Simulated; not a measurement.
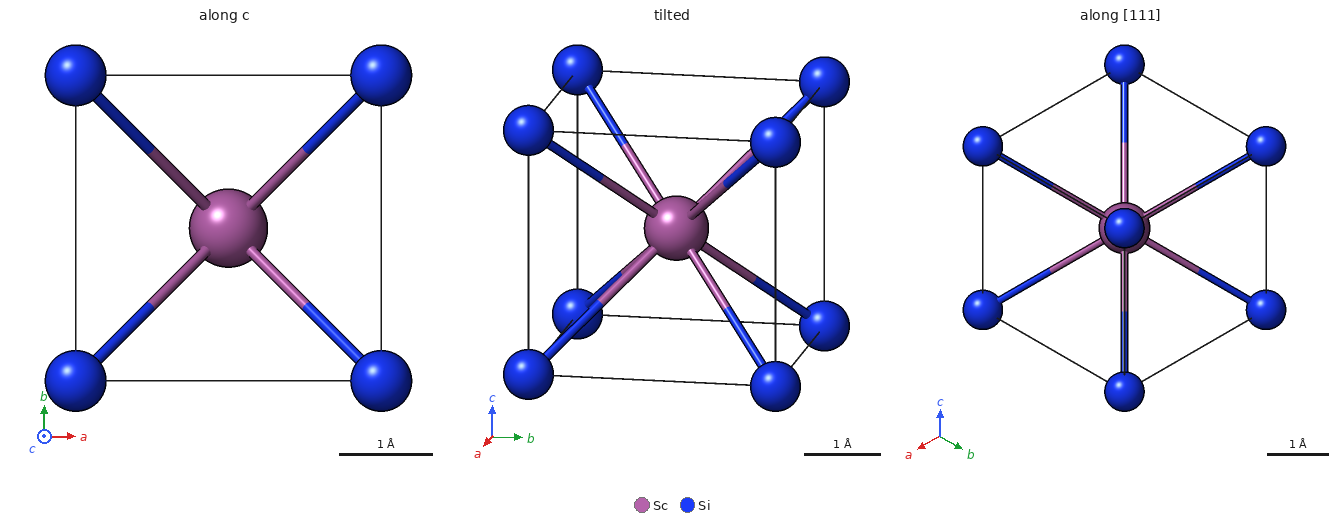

This ball-and-stick model is shown along the c axis, slightly off an axis and along [111]. The wireframe shows the conventional unit cell. Cell: a = 3.321 Å, b = 3.321 Å, c = 3.321 Å, α = 90.00°, β = 90.00°, γ = 90.00°.

The formula is ScSi. Space group Pm-3m (No. 221), lattice primitive cubic. The arrangement is known as caesium chloride (CsCl, B2) type. One cell contains 1 Sc, 1 Si, 2 atoms in all. Sc bonds to eight Si in a cubic arrangement at about 2.9 Å. Each Si atom is coordinated by eight Sc in a cubic arrangement at about 2.9 Å. The bonds build a three-dimensional framework.

The model was built from a structure listed in the Materials Project, with elements exchanged, so it need not be a known form of the compound. A relaxation with the program, DFT PBE, scalar-relativistic, plane waves, PAW gave the geometry drawn.

Run time: the PBE cell relaxation behind this (2 atoms in its input) took 9.5 s of wall time on one thread (processor not recorded). The program was a development build.
